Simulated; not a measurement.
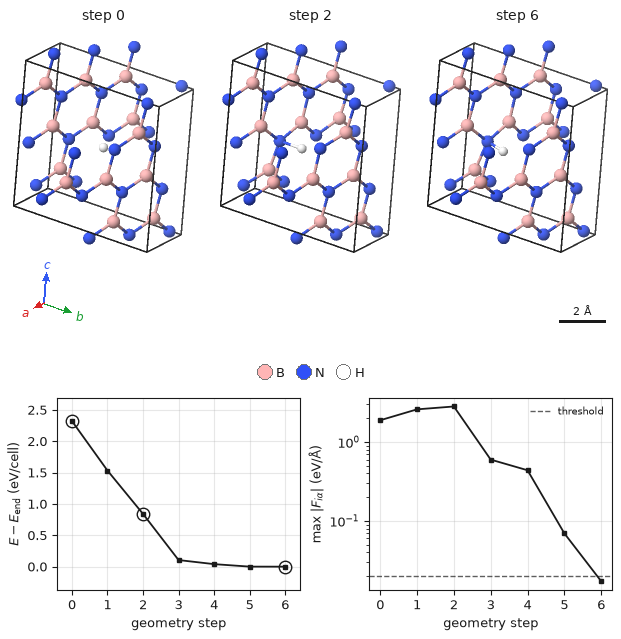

Frames of a relaxation of a defect cell of composition B$_{12}$HN$_{12}$ (cell charge +1), marked on the history of the run. The picture is a ball-and-stick view of the cell of the calculation (origin shifted), seen slightly off an axis.

Case: H interstitial, charge +1, atoms relaxed.

Level of theory: DFT PBE+D3(BJ), scalar-relativistic, plane waves, PAW. Settings: plane-wave cutoff 420 eV; k-point mesh 2 × 2 × 2; occupations gaussian; smearing width 0.02 eV; mesh shifted by (0.5, 0.5, 0.5); no spin polarisation; atoms relaxed in a fixed cell; force threshold 0.02 eV/Å; at most 60 steps.

Describe the path.

Answer. After 6 geometry steps the energy has fallen by 2.323 eV per cell of the calculation. Largest force component: 1.9 eV/Å at the start, 0.017 eV/Å at the end. The H atom moves most: 0.67 Å along [−2 −3 −2]. Largest moves by element: H 0.67 Å, N 0.30 Å, B 0.09 Å. The cell stays as it was. Among the contacts that change: H–N 1.852 → 1.048 Å, B–N 1.447 → 1.528 Å, B–N 1.447 → 1.419 Å, B–N 1.447 → 1.442 Å. New near contacts form: H–N (1.85 → 1.05 Å). Bond angles that change, for instance: N–B–N 119.9° → 123.7°, B–N–B 119.9° → 117.3°, B–N–B 120.1° → 118.1°. Cost: 20 s on 4 threads of Arm Neoverse V1 (shared host), peak memory 0.59 GiB. From step 0 to 2: the H atom moves most (0.39 Å), energy −1.481 eV per cell of the calculation. From step 2 to 6: the H atom moves most (0.35 Å), energy −0.841 eV per cell of the calculation.

Limits of the set-up: the periodic images lie only 6.6 Å apart, so the values are limited by the cell's size; the cell is charged, on a uniform background, and energies carry no finite-size correction.
